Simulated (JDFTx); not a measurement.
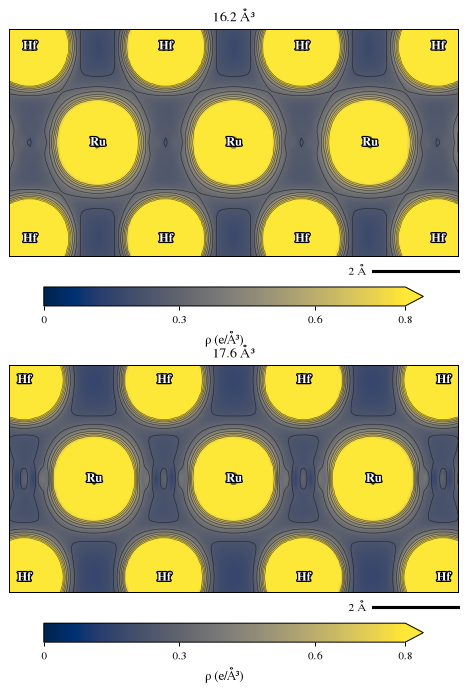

HfRu. The valence electron density of cells scaled evenly to different volumes (given per atom above each panel), on the (101̄) plane of each (indices in the axes of the cell below), at one length scale and on one colour scale.

The calculation used Kohn-Sham DFT of a periodic cell, PBE, PseudoDojo-SR-PBE-0.5-standard (JDFTx).

Core electrons are replaced by pseudopotentials, and the valence fields are smoothed inside the atomic spheres.

The largest cell:

```cif
data_structure
_symmetry_space_group_name_H-M 'P 1'
_symmetry_Int_Tables_number 1
_cell_length_a 3.2755
_cell_length_b 3.2755
_cell_length_c 3.2755
_cell_angle_alpha 90.000
_cell_angle_beta 90.000
_cell_angle_gamma 90.000
_cell_volume 35.14
loop_
_atom_site_label
_atom_site_type_symbol
_atom_site_fract_x
_atom_site_fract_y
_atom_site_fract_z
_atom_site_occupancy
Hf1 Hf 0.00000 0.00000 0.00000 1
Ru1 Ru 0.50000 0.50000 0.50000 1
```

| volume (Å³/atom) | Hf–Ru contact in the plane (Å) | ρ at its midpoint (e/Å³) | pressure (GPa) | 
| --- | --- | --- | --- |
| 16.22 | 2.762 | 0.328 | 12.1 | 
| 17.23 | 2.818 | ? | ? | 
| 17.57 | 2.837 | 0.293 | −4.8 | 

> Estimate the missing row, and compare with the calculation.

Over the known rows ln ρ falls by 1.50 per Å of Hf–Ru distance (the line through the two), which gives 0.301 e/Å³ at 2.818 Å; the calculation gives 0.301 e/Å³. For the pressure, a straight line in volume between the neighbouring rows gives −0.5 GPa; the calculation gives −1.2, lower because pressure rises ever faster on compression.

Timing: 3 timed runs behind this (PBE equation of state; inputs of 2 atoms) took 65 to 80 s of wall time each, on one thread of Intel Xeon Platinum 8488C (Sapphire Rapids). Launch command: `jdftx -c 1 -i HfRu.in -o HfRu.out`. The hosts were shared, so the times are rough.
